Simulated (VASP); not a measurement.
Input file:

```
SYSTEM = I
ALGO = Normal
EDIFF = 1E-7
ENCUT = 520
GGA = PS
ISIF = 2
ISMEAR = 0
LASPH = .True.
LCHARG = .True.
LELF = .True.
LREAL = .False.
LVHAR = .True.
LWAVE = .False.
NBANDS = 22
NELM = 100
PREC = Accurate
SIGMA = 0.1
```

Command:

```sh
cat potpaw_PBE.64/I/POTCAR > POTCAR
mpirun -np 1 vasp_std > vasp.out
```

Below, planes, directions and counts refer to the conventional cell (a = 7.90 Å, b = 5.18 Å, c = 10.44 Å, α = 90.00°, β = 90.00°, γ = 90.00°).

Space group Cmce; changed on purpose from its base cell (Cl replaced by I, lengths x 1.218, strained and moved within the space group).

Method: Kohn-Sham DFT of a periodic cell, PBEsol, VASP PAW PBE potentials, recommended in VASP 6.6.1.

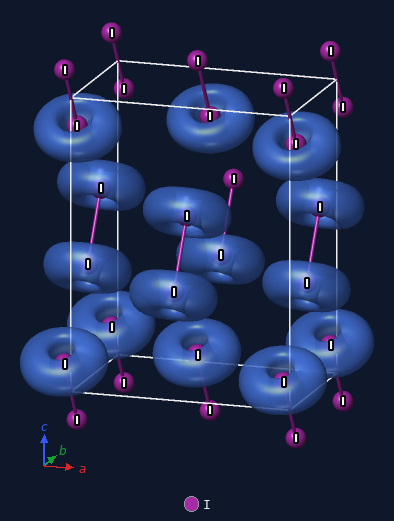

I. Isosurface of the electron localisation function at 0.85 (blue), seen slightly off an axis. Core shells and regions of very low density are left out. Sticks mark near contacts.

In a PAW calculation such maps are meaningful between the atoms, not at the nuclei.

Q: What do the ELF domains correspond to?

A: At this value the surface marks out eight regions wrapped around I (the valence shell of each), counted in one cell of 8 atoms. Regions shared between cells count once. Profiles from the grid: I–I (2.72 Å): the ELF peaks at about 0.70 between the atoms.

The PBEsol single point behind this (4 atoms in its input) took 1.7 min of wall time on one MPI rank of AMD EPYC 7R43 (Zen 3). The host was shared, so the time is rough.
